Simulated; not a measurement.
**Band-structure calculation of TiO2**

The run: band-structure calculation of TiO2 (I4/m, 12 atoms in the cell). Method and program: DFT, PBE, plane waves, PAW, no spin polarisation.

The structure derives from a Materials Project entry. The geometry comes from this level: r2SCAN. Figures and captions count atoms from 1; the log counts them from 0 in places.

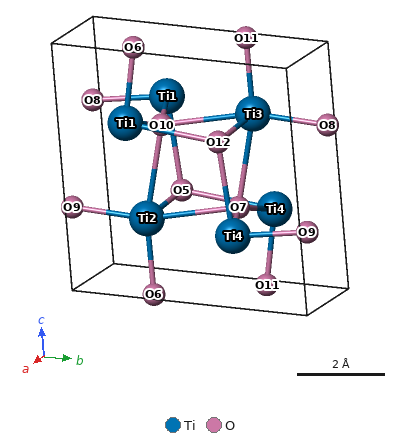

Fig. 1: The structure (ball-and-stick view of the reduced cell, seen slightly off an axis; atoms are numbered from 1 in the order of the input). An atom can appear more than once, as a periodic image.

**Input**
```yaml
crystal:
  lattice:
    - [-4.3485936917, 4.3485936917, 1.8812270792]
    - [4.3485936917, -4.3485936917, 1.8812270792]
    - [4.3485936917, 4.3485936917, -1.8812270792]
  atoms:
    - { symbol: Ti, position: [0.291154699, 0.0014884695, 0.2926431685] }
    - { symbol: Ti, position: [0.0014884695, 0.708845301, 0.7103337705] }
    - { symbol: Ti, position: [0.9985115305, 0.291154699, 0.2896662295] }
    - { symbol: Ti, position: [0.708845301, 0.9985115305, 0.7073568315] }
    - { symbol: O, position: [0.4994074301, 0.1512441269, 0.650651557] }
    - { symbol: O, position: [0.1605493403, 0.8403038423, 0.0008531826] }
    - { symbol: O, position: [0.1512441269, 0.5005925699, 0.6518366967] }
    - { symbol: O, position: [0.1596961577, 0.1605493403, 0.320245498] }
    - { symbol: O, position: [0.8403038423, 0.8394506597, 0.679754502] }
    - { symbol: O, position: [0.8487558731, 0.4994074301, 0.3481633033] }
    - { symbol: O, position: [0.8394506597, 0.1596961577, 0.9991468174] }
    - { symbol: O, position: [0.5005925699, 0.8487558731, 0.349348443] }
kpoints:
  mp_grid: { grid: [8, 8, 8] }
  band_path:
    path:
      - [[0.0, 0.0, 0.0], [-0.5, 0.5, -4.172421569944e-18], [-0.5, 0.5, 0.5], [0.0, 0.0, 0.0], [-0.2967869558052, -0.2967869558052, 0.2967869558052]]
      - [[-0.7032130441948, 0.2967869558052, 0.7032130441948], [-0.5, 0.5, 0.5]]
      - [[-0.5, 0.5, -4.172421569944e-18], [-0.75, 0.25, 0.25], [-0.5, -1.093195250518e-18, 0.5], [0.0, 0.0, 0.0]]
    npoints: 10
hamiltonian:
  xc: pbe
scf:
  occupations: { method: fermi_dirac, width: 0.02 }
  n_extra_bands: 7
output:
  forces: true
  stress: true
  eigenvalues: true
  write_density: true
  write_potential: true
  elf: true
  volumetric_format: npy
```

Run on 1 × NVIDIA H100 80GB HBM3, 2 threads of AMD EPYC (Zen 3), 144 GiB of memory available, shared host.

**The program's output**
```
scf.n_extra_bands = 7 over 48 filled bands (N_el = 96.0): the run solves 55 bands
Engine: dft, x86_64-unknown-linux-gnu
Pseudopotentials: kind: paw
Pseudopotential: Ti, paw, valence charge 12, recommended cutoff 420 eV (normal), Ti.paw
Pseudopotential: O, paw, valence charge 6, recommended cutoff 420 eV (normal), O.paw
Functional definition: PBE
  parameter kappa = 0.804
  parameter beta = 0.06672455060314922
  exchange = pbe_x(kappa = kappa, mu = beta*pi^2/3)
  correlation = pbe_c(beta = beta)
Crystal: 12 atoms, lattice volume = 142.298 Å³
Basis set: ecut = 420 eV, 2779 PW (Γ), exchange–correlation on 90×90×90 points (8 copies of the dense FFT grid, shifted against one another)
Bands: 55, of which v1, the nominal top of the filled ones, is band 48 counted from 1 (47 counted from 0)
Symmetry: 8 space group operations
Space group: I4/m (ITA 87), of the structure as read, at distance tolerance 5.2e-5 Å
k-points: 78 of 512
Non-local potential: Ti, projectors of the file, l = 0: 3, l = 1: 2, l = 2: 3, l = 3: 1
Non-local potential: O, projectors of the file, l = 0: 2, l = 1: 2, l = 2: 1
PAW form: soft (Blöchl's): semilocal exchange-correlation on the pseudo side does not see the compensation charge
PAW one-centre angular grid: Ti, 590 points (default); XC on 64 Gauss nodes
PAW one-centre angular grid: O, 110 points (default); XC on 64 Gauss nodes
Initial density: superposition of atomic densities (neutral atoms: chi_scale 0, normalization atom), corrected by the library's trained network
Initial wavefunctions: pseudopotential atomic-orbital guess
Functional: x = pbe(κ = 0.804, μ = 0.2195149727645171), c = pbe(β = 0.06672455060314922)
SCF iter   1: F=—  HF=-14554.571884 eV  |F-HF|=—  |Δ(HF+E_count)|=         —  Δρ=5.05e-3  dr2=3.94e-2  ethr=1.77e-3  ⟨swp⟩=5.6  Hψ=16478  notcnv=0
preconditioner: auto → Resta (q_TF=auto, 2.555 Å⁻¹)  ε∞=8.2  [insulator: Δε(μ)=1.658 eV  Ē_g=9.303 eV  σ=0.020 eV  W_gap=1.00  n_scr=44 (ndim 8)  ℏωp=24.9 eV  f_vac=0.122  D(μ)=0.00/eV (n_scr^D=0)  ε∞_Penn≈8.2]
SCF iter   2: F=—  HF=-14554.567408 eV  |F-HF|=—  |Δ(HF+E_count)|=   4.48e-3  Δρ=2.88e-3  dr2=9.18e-3  ethr=4.10e-5  ⟨swp⟩=2.2  Hψ=7162  notcnv=0  defer=234
SCF iter   3: F=—  HF=-14554.566719 eV  |F-HF|=—  |Δ(HF+E_count)|=   6.89e-4  Δρ=1.33e-3  dr2=3.34e-3  ethr=9.56e-6  ⟨swp⟩=2.0  Hψ=6275  notcnv=0  defer=234
SCF iter   4: F=—  HF=-14554.566804 eV  |F-HF|=—  |Δ(HF+E_count)|=   8.49e-5  Δρ=5.75e-4  dr2=7.41e-4  ethr=3.48e-6  ⟨swp⟩=2.0  Hψ=5422  notcnv=0  defer=234
SCF iter   5: F=—  HF=-14554.566823 eV  |F-HF|=—  |Δ(HF+E_count)|=   1.88e-5  Δρ=2.04e-4  dr2=1.61e-4  ethr=7.72e-7  ⟨swp⟩=2.0  Hψ=6008  notcnv=0  defer=234
SCF iter   6: F=—  HF=-14554.566329 eV  |F-HF|=—  |Δ(HF+E_count)|=   4.95e-4  Δρ=8.20e-5  dr2=2.23e-5  ethr=1.68e-7  ⟨swp⟩=2.0  Hψ=5908  notcnv=0  defer=234
SCF iter   7: F=—  HF=-14554.566849 eV  |F-HF|=—  |Δ(HF+E_count)|=   5.20e-4  Δρ=3.11e-5  dr2=2.71e-6  ethr=2.32e-8  ⟨swp⟩=2.6  Hψ=7845  notcnv=0  defer=233
SCF iter   8: F=—  HF=-14554.566852 eV  |F-HF|=—  |Δ(HF+E_count)|=   2.95e-6  Δρ=9.25e-6  dr2=2.09e-7  ethr=2.83e-9  ⟨swp⟩=2.0  Hψ=5914  notcnv=0  defer=233
SCF iter   9: F=-14554.566852 eV  HF=-14554.566852 eV  |F-HF|=9.51e-9  |Δ(HF+E_count)|=   1.93e-7  Δρ=2.74e-6  dr2=1.69e-8  ethr=1.04e-10  ⟨swp⟩=16.0  Hψ=37056  notcnv=0
SCF 1 converged in 9 iterations: F = -14554.566852 eV  dr2 = 1.69e-8
  greatest PAW one-centre occupation: 0.999 electrons in one spin orbital (limit 2), on the Ti atom at site 3 (counted from 0), in its partial waves of l = 0
```

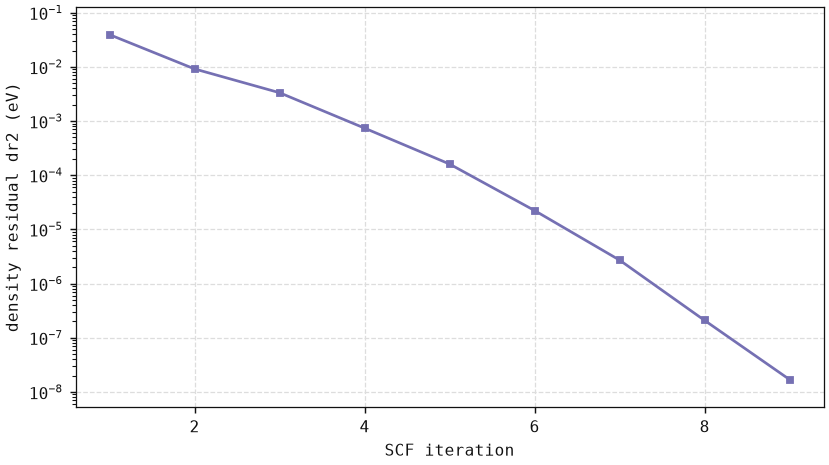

Fig. 2: Convergence of the self-consistent field: density residual dr2 against the SCF iteration. The residual falls at every step.

```
NSCF: frozen V_eff on 83 k-points, pencils in batches of 32, up to order 244
SCF converged after 9 iterations
Free energy (F): -14554.566852 eV
Harris-Foulkes:  -14554.566852 eV  (|F-HF|=9.51e-9)
Internal energy: -14554.566852 eV  (E = F + TS)
E sigma→0 (E₀):  -14554.566852 eV
Fermi energy:    7.694380 eV
--- Per-component energies (eV) ---
  E_band       = -960.581237
  E_kinetic    = 2495.527401
  E_local      = -7933.969615  (includes V_loc(G=0)·N_el)
  E_nonlocal   = 395.571668
  E_hartree    = 3141.901635
  E_xc         = -984.567094
  E_vxc        = -1246.678308  (∫ρ·V_xc dr)
  E_paw        = -5446.076521  (= ΣΔE_a)
  E_vpaw       = -954.856919  (= ΣTr[D̂ρ^β])
  E_aug_tail   = 0.020237  (compensation charges beyond the density's cutoff)
  E_ewald      = -6222.974562
  E_smearing   = -0.000000  (= −TS)
  E_closure    = 0.000000  (closes the sum)
  Σ components = -14554.566852   (vs F -14554.566852, Δ=0.00e0)
--- Forces (eV/Å), atoms counted from 1 ---
  atom   1  Ti    -0.00011327     0.10297797     0.00000000
  atom   2  Ti    -0.10297797    -0.00011327     0.00000000
  atom   3  Ti     0.10297797     0.00011327     0.00000000
  atom   4  Ti     0.00011327    -0.10297797    -0.00000000
  atom   5  O      0.08100409    -0.00127924     0.00000000
  atom   6  O     -0.00343930     0.00875253     0.00000000
  atom   7  O      0.00127924     0.08100409     0.00000000
  atom   8  O      0.00875253     0.00343930     0.00000000
  atom   9  O     -0.00875253    -0.00343930     0.00000000
  atom  10  O     -0.00127924    -0.08100409     0.00000000
  atom  11  O      0.00343930    -0.00875253     0.00000000
  atom  12  O     -0.08100409     0.00127924     0.00000000
  max |Σ_I F_I| component: 5.64e-18 eV/Å
--- Stress (GPa, compression-positive) ---
        4.714389      -0.000000       0.000000
        0.000000       4.714389       0.000000
        0.000000       0.000000       4.103205
  P = ⅓ Tr σ = 4.5107 GPa (45.107 kbar)
--- Band table (eV; the first three rows and the last of 78) ---
  k-point 0: bands = ["-49.4108", "-49.3918", "-49.3918", "-49.3757", "-25.8712", "-25.8424", "-25.8274", "-25.8274", "-25.6742", "-25.6612", "-25.6317", "-25.6317", "-25.6279", "-25.6279", "-25.6011", "-25.5851", "-10.9761", "-10.0482", "-10.0482", "-9.7722", "-9.4284", "-9.3658", "-9.1271", "-9.1271", "2.2268", "2.5506", "2.7357", "2.9743", "2.9743", "3.1535", "3.6329", "3.7121", "4.1128", "4.1128", "4.1591", "4.1591", "4.7526", "4.7526", "4.9818", "5.1512", "5.3735", "5.3735", "5.3940", "5.7571", "5.9465", "5.9465", "5.9884", "6.1542", "8.5512", "9.9641", "9.9641", "9.9751", "10.3407", "10.3407", "10.8247"]
  k-point 1: bands = ["-49.4105", "-49.3921", "-49.3915", "-49.3760", "-25.8677", "-25.8404", "-25.8253", "-25.8205", "-25.6749", "-25.6655", "-25.6396", "-25.6312", "-25.6285", "-25.6273", "-25.6044", "-25.5845", "-10.9614", "-10.0525", "-10.0371", "-9.7735", "-9.4361", "-9.3758", "-9.1366", "-9.1228", "2.2455", "2.5490", "2.6652", "2.9572", "3.1143", "3.1513", "3.5986", "3.6095", "4.1320", "4.1415", "4.1634", "4.2706", "4.7395", "4.7476", "4.9114", "5.1747", "5.3006", "5.4019", "5.4334", "5.7532", "5.8629", "5.9394", "5.9855", "6.1992", "8.6130", "9.8913", "9.9285", "9.9930", "10.3428", "10.4603", "10.7995"]
  k-point 2: bands = ["-49.4098", "-49.3928", "-49.3908", "-49.3767", "-25.8609", "-25.8387", "-25.8125", "-25.8011", "-25.6797", "-25.6763", "-25.6619", "-25.6299", "-25.6298", "-25.6258", "-25.6117", "-25.5832", "-10.9240", "-10.0640", "-10.0089", "-9.7769", "-9.4653", "-9.3875", "-9.1606", "-9.1148", "2.2936", "2.5451", "2.6005", "2.9135", "3.1484", "3.3632", "3.4819", "3.5088", "4.1016", "4.1747", "4.1776", "4.5304", "4.7083", "4.7369", "4.7881", "5.1311", "5.2245", "5.4251", "5.5302", "5.7232", "5.7421", "5.9240", "5.9795", "6.2242", "8.7852", "9.7692", "9.8153", "10.0713", "10.3877", "10.6738", "10.7430"]
  k-point 77: bands = ["-49.4064", "-49.3918", "-49.3918", "-49.3800", "-25.7738", "-25.7738", "-25.7660", "-25.7654", "-25.7531", "-25.6910", "-25.6910", "-25.6889", "-25.6822", "-25.6276", "-25.6276", "-25.5776", "-10.7618", "-9.9884", "-9.9884", "-9.7956", "-9.4910", "-9.4910", "-9.3248", "-9.0903", "2.4647", "2.5273", "2.6540", "2.8425", "2.8425", "3.3831", "3.9016", "3.9450", "4.0788", "4.0788", "4.3125", "4.3125", "4.5103", "4.8063", "4.8194", "4.8194", "5.2112", "5.3446", "5.4896", "5.4896", "5.6493", "5.7523", "5.7523", "6.8344", "9.7881", "9.7881", "9.8386", "10.0016", "10.3990", "10.5661", "10.7178"]
```

**File rho_z.tsv**
```
# z_ang	rho[e/angstrom^3]
# format = dft-planar-average/11
# lattice	-4.348593692	4.348593692	1.881227079
# lattice	4.348593692	-4.348593692	1.881227079
# lattice	4.348593692	4.348593692	-1.881227079
# sites	12
# site	22	0.012945498	2.532226975	0.000000000
# site	22	6.164960409	0.012945498	-0.000000000
# site	22	-1.816366717	4.335648194	1.881227079
# site	22	4.335648194	1.816366717	1.881227079
# site	8	1.315398512	4.343440000	0.000000000
# site	8	2.959686284	-2.952265995	1.881227079
# site	8	4.353747383	1.315398512	0.000000000
# site	8	1.396327697	1.388907408	-0.000000000
# site	8	2.952265995	2.959686284	1.881227079
# site	8	-0.005153691	3.033195180	1.881227079
# site	8	1.388907408	7.300859687	0.000000000
# site	8	3.033195180	0.005153691	1.881227079
0.000000	5.943700e-1
0.142914	5.599352e-1
0.285828	4.674578e-1
0.428743	3.496917e-1
0.571657	2.475337e-1
0.714571	1.826925e-1
0.857485	1.541283e-1
1.000399	1.637921e-1
1.143314	2.343895e-1
1.286228	3.971550e-1
1.429142	6.586219e-1
1.572056	9.812438e-1
1.714970	1.301712e0
1.857885	1.554032e0
2.000799	1.674073e0
2.143713	1.616263e0
2.286627	1.387897e0
2.429541	1.059233e0
2.572456	7.279993e-1
2.715370	4.690826e-1
2.858284	3.045981e-1
3.001198	2.149170e-1
3.144112	1.757753e-1
3.287027	1.757753e-1
3.429941	2.149170e-1
3.572855	3.045981e-1
3.715769	4.690826e-1
3.858683	7.279993e-1
4.001598	1.059233e0
4.144512	1.387897e0
4.287426	1.616263e0
4.430340	1.674073e0
4.573254	1.554032e0
4.716169	1.301712e0
4.859083	9.812438e-1
5.001997	6.586219e-1
5.144911	3.971550e-1
5.287825	2.343895e-1
5.430740	1.637921e-1
5.573654	1.541283e-1
5.716568	1.826925e-1
5.859482	2.475337e-1
6.002396	3.496917e-1
6.145311	4.674578e-1
6.288225	5.599352e-1
```

**File v_z.tsv**
```
# z_ang	v_es[eV]	v_tot[eV]
# format = dft-planar-average/11
# xc	pbe
# density_cutoff_ev	1680
# datasets	Ti=:simpson_from_first_knot:soft	O=:simpson_from_first_knot:soft
# lattice	-4.348593692	4.348593692	1.881227079
# lattice	4.348593692	-4.348593692	1.881227079
# lattice	4.348593692	4.348593692	-1.881227079
# sites	12
# site	22	0.012945498	2.532226975	0.000000000
# site	22	6.164960409	0.012945498	-0.000000000
# site	22	-1.816366717	4.335648194	1.881227079
# site	22	4.335648194	1.816366717	1.881227079
# site	8	1.315398512	4.343440000	0.000000000
# site	8	2.959686284	-2.952265995	1.881227079
# site	8	4.353747383	1.315398512	0.000000000
# site	8	1.396327697	1.388907408	-0.000000000
# site	8	2.952265995	2.959686284	1.881227079
# site	8	-0.005153691	3.033195180	1.881227079
# site	8	1.388907408	7.300859687	0.000000000
# site	8	3.033195180	0.005153691	1.881227079
0.000000	7.932099e0	-4.513537e-1
0.142914	8.188629e0	-1.020509e-1
0.285828	8.877427e0	8.086852e-1
0.428743	9.731592e0	1.957651e0
0.571657	1.056605e1	3.121863e0
0.714571	1.094233e1	3.763469e0
0.857485	1.028157e1	3.129313e0
1.000399	8.842418e0	1.412439e0
1.143314	7.003533e0	-1.123370e0
1.286228	5.004102e0	-4.318752e0
1.429142	2.910658e0	-7.789743e0
1.572056	5.166810e-1	-1.151833e1
1.714970	-2.024006e0	-1.518498e1
1.857885	-4.054533e0	-1.798253e1
2.000799	-5.238406e0	-1.955545e1
2.143713	-5.321980e0	-1.960735e1
2.286627	-4.113245e0	-1.796630e1
2.429541	-1.714648e0	-1.471508e1
2.572456	1.513540e0	-1.032177e1
2.715370	4.998304e0	-5.526104e0
2.858284	7.981646e0	-1.401781e0
3.001198	9.734811e0	1.057541e0
3.144112	1.032537e1	2.056996e0
3.287027	1.032537e1	2.056996e0
3.429941	9.734811e0	1.057541e0
3.572855	7.981646e0	-1.401781e0
3.715769	4.998304e0	-5.526104e0
3.858683	1.513540e0	-1.032177e1
4.001598	-1.714648e0	-1.471508e1
4.144512	-4.113245e0	-1.796630e1
4.287426	-5.321980e0	-1.960735e1
4.430340	-5.238406e0	-1.955545e1
4.573254	-4.054533e0	-1.798253e1
4.716169	-2.024006e0	-1.518498e1
4.859083	5.166810e-1	-1.151833e1
5.001997	2.910658e0	-7.789743e0
5.144911	5.004102e0	-4.318752e0
5.287825	7.003533e0	-1.123370e0
5.430740	8.842418e0	1.412439e0
5.573654	1.028157e1	3.129313e0
5.716568	1.094233e1	3.763469e0
5.859482	1.056605e1	3.121863e0
6.002396	9.731592e0	1.957651e0
6.145311	8.877427e0	8.086852e-1
6.288225	8.188629e0	-1.020509e-1
```

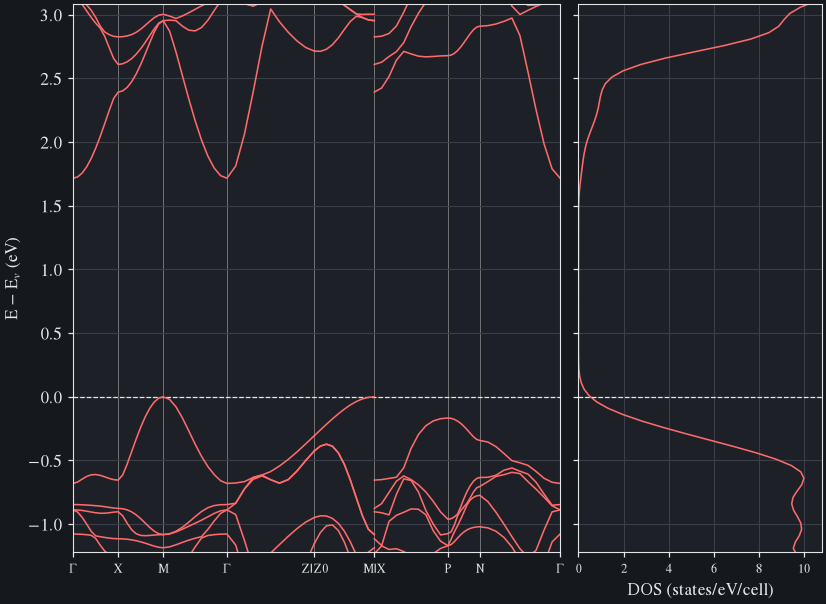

Fig. 3: Band structure along Γ–X–M–Γ–Z|Z0–M|X–P–N–Γ and density of states (the curve is built from the levels of the k mesh with Gaussians 0.3 eV wide, which also blur the band edges), with energies from the valence-band top. There is a gap of 1.72 eV on this path, indirect, from M to Γ.

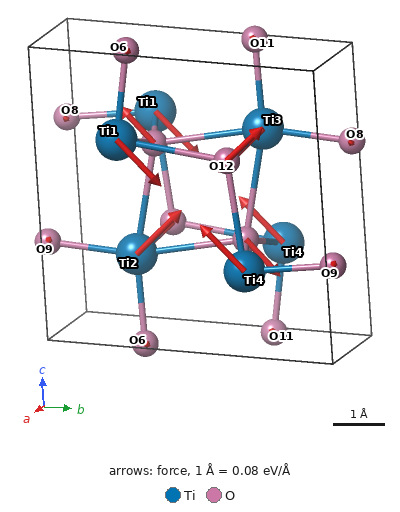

Fig. 4: Forces on the atoms as red arrows (ball-and-stick view of the reduced cell, seen slightly off an axis; atoms are numbered from 1 in the order of the input). The largest act on all 4 Ti atoms (0.10 eV/Å); O5, O7, O10, O12 (0.08 eV/Å). The geometry is not a stationary point of this energy.

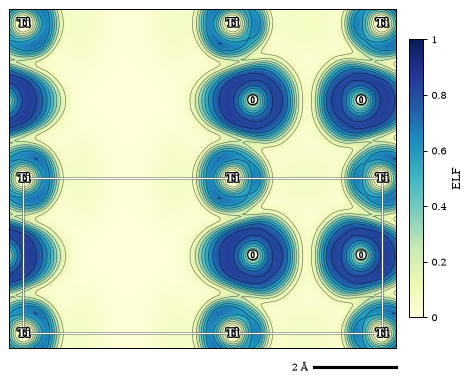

Fig. 5: Electron localisation function on the (010) plane of the conventional cell. Ti–O (1.95 Å): the ELF is about 0.20 at the midpoint. The strong features right at Ti lie inside the PAW spheres (semicore, d or f shells) and say nothing about bonding. The fields are those of the smooth PAW valence density.

**Key numbers**

```tsv
quantity	value
outcome	converged
space group (tolerance 0.01 Å)	I4/m (87)
electrons treated	96
free energy	−14554.5669 eV
Fermi energy	7.694 eV
gap on the k-point mesh	1.72 eV
pressure	4.51 GPa
largest force (length of the vector)	0.103 eV/Å
wall time	4.8 s (CPU time 6.5 s)
peak memory	1.5 GiB
```
